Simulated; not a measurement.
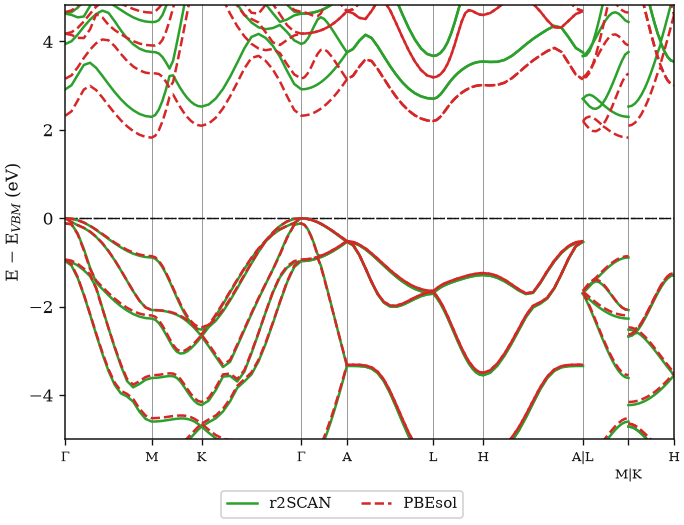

Band structures of wurtzite AlP, space group P6_3mc (No. 186), 4 atoms in the cell (a = 3.863 Å, c = 6.341 Å (hexagonal axes)), by two methods on the same cell. Each is counted from its own valence-band top.

What changes from one method to the other?

Answer. r2SCAN gives a gap of 2.29 eV along the path and PBEsol gives a gap of 1.83 eV along the path. Over the top 3 filled bands the two differ by 0.03 eV on average.

Settings. r2SCAN: built-in PAW, no spin polarisation, no spin-orbit coupling, 8×8×4 k mesh, 500 eV cutoff, Fermi-Dirac smearing of 0.05 eV. PBEsol: built-in PAW, no spin polarisation, no spin-orbit coupling, 8×8×4 k mesh, 420 eV cutoff, Fermi-Dirac smearing of 0.05 eV.

The PAW data sets were made with another functional. LDA, GGA and most meta-GGA functionals understate gaps. The usual form of AlP is zincblende.

Wall time of the runs with 4 atoms in the input: PBEsol band structure, 7.4 s; r2SCAN band structure, 14 s. They ran on one thread of Intel Xeon at 2.3 GHz. This isn't a like-for-like benchmark. The hosts were shared with other jobs. The program was a development build.
